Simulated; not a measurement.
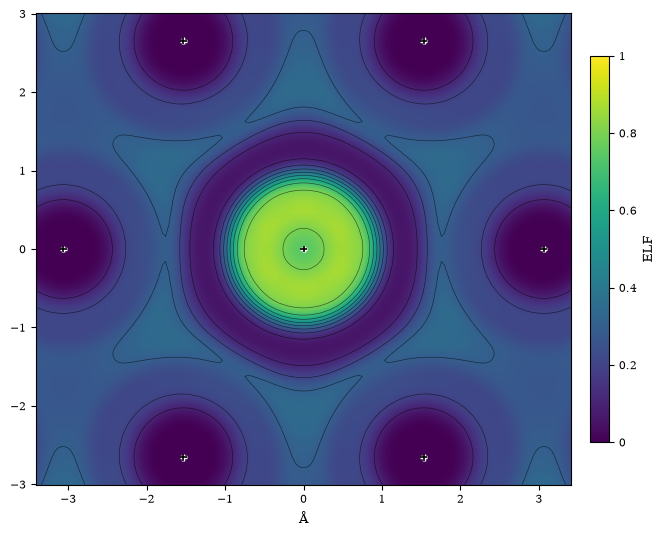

The electron localisation function on a plane through atoms (crosses mark nuclei in the plane).

Level of theory: DFT, PAW plane waves, PBE.

Candidates:
A. ZrIr, a = 3.38 Å, b = 3.38 Å, c = 3.38 Å, α = 90.00°, β = 90.00°, γ = 90.00°. Space group Pm-3m; built by placing these elements on a known structure type; computed pressure about −11 GPa in this cell; computed without spin polarisation.
B. CaZn3, a = 4.33 Å, b = 4.33 Å, c = 4.33 Å, α = 90.00°, β = 90.00°, γ = 90.00°. Space group Pm-3m; built by placing these elements on a known structure type.
C. K2NaCrF6, a = 8.41 Å, b = 8.41 Å, c = 8.41 Å, α = 90.00°, β = 90.00°, γ = 90.00°. Space group Fm-3m; spin-polarised.

Which system is this?

Candidate B: CaZn3 on the (111) plane of the conventional cell, which holds Ca and Zn. Ca–Zn (3.06 Å): the ELF is about 0.15 at the midpoint; no shared electron pair shows on this line.

Timing: 3 timed runs behind this (inputs of 2 to 10 atoms) took 5.8 to 59 s of wall time each, on 2 threads of Arm Neoverse V1 or Arm Neoverse V2. The hosts were shared, so the times are rough. The program was a development build.
